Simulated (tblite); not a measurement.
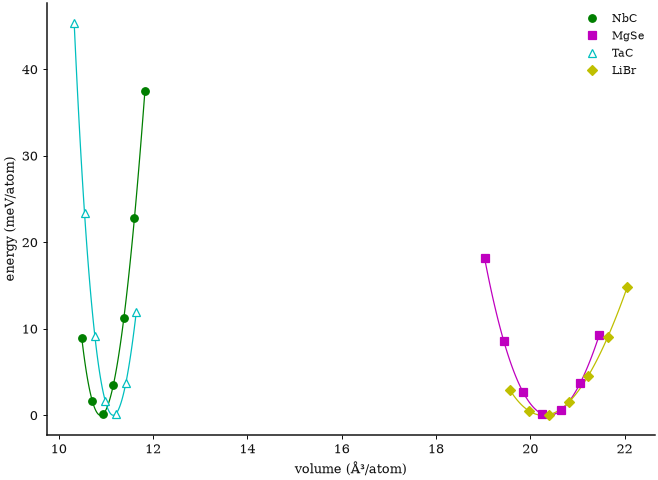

The picture above shows the energy against volume, with one curve for each compound, for LiBr, MgSe, NbC and TaC (all in space group Fm-3m (No. 225)).

How it was computed, with tblite 0.8.0: tight-binding or semiempirical theory, no spin polarisation; energies at scaled volumes of the given cell, shape and fractions fixed, counted from the fit's minimum, third-order Birch-Murnaghan fit. Level: GFN1-xTB.

k mesh 1×1×1; occupations Fermi–Dirac; smearing width 0.05 eV; potentials the method's own minimal valence basis.

Give the values behind the plot as a table.

NbC:
```json
{"volume (Å³/atom)": "10.49", "energy (meV/atom)": "8.92"}
{"volume (Å³/atom)": "10.71", "energy (meV/atom)": "1.66"}
{"volume (Å³/atom)": "10.93", "energy (meV/atom)": "0.11"}
{"volume (Å³/atom)": "11.16", "energy (meV/atom)": "3.52"}
{"volume (Å³/atom)": "11.38", "energy (meV/atom)": "11.26"}
{"volume (Å³/atom)": "11.60", "energy (meV/atom)": "22.76"}
{"volume (Å³/atom)": "11.83", "energy (meV/atom)": "37.51"}
```

MgSe:
```json
{"volume (Å³/atom)": "19.03", "energy (meV/atom)": "18.17"}
{"volume (Å³/atom)": "19.44", "energy (meV/atom)": "8.63"}
{"volume (Å³/atom)": "19.84", "energy (meV/atom)": "2.75"}
{"volume (Å³/atom)": "20.25", "energy (meV/atom)": "0.17"}
{"volume (Å³/atom)": "20.65", "energy (meV/atom)": "0.60"}
{"volume (Å³/atom)": "21.06", "energy (meV/atom)": "3.69"}
{"volume (Å³/atom)": "21.46", "energy (meV/atom)": "9.23"}
```

TaC:
```json
{"volume (Å³/atom)": "10.33", "energy (meV/atom)": "45.41"}
{"volume (Å³/atom)": "10.55", "energy (meV/atom)": "23.41"}
{"volume (Å³/atom)": "10.77", "energy (meV/atom)": "9.15"}
{"volume (Å³/atom)": "10.99", "energy (meV/atom)": "1.67"}
{"volume (Å³/atom)": "11.21", "energy (meV/atom)": "0.13"}
{"volume (Å³/atom)": "11.42", "energy (meV/atom)": "3.79"}
{"volume (Å³/atom)": "11.64", "energy (meV/atom)": "11.97"}
```

LiBr:
```json
{"volume (Å³/atom)": "19.56", "energy (meV/atom)": "2.98"}
{"volume (Å³/atom)": "19.98", "energy (meV/atom)": "0.49"}
{"volume (Å³/atom)": "20.40", "energy (meV/atom)": "0.08"}
{"volume (Å³/atom)": "20.81", "energy (meV/atom)": "1.50"}
{"volume (Å³/atom)": "21.23", "energy (meV/atom)": "4.55"}
{"volume (Å³/atom)": "21.64", "energy (meV/atom)": "9.05"}
{"volume (Å³/atom)": "22.06", "energy (meV/atom)": "14.87"}
```

Limits of the calculation: gamma point supercell.

Timing: 32 timed runs behind this needed 9.2 s to 4.1 min of wall time each (median 13 s), on one thread of Arm Neoverse V1 or Intel Xeon Platinum 8375C (Ice Lake). The hosts were shared with other jobs.
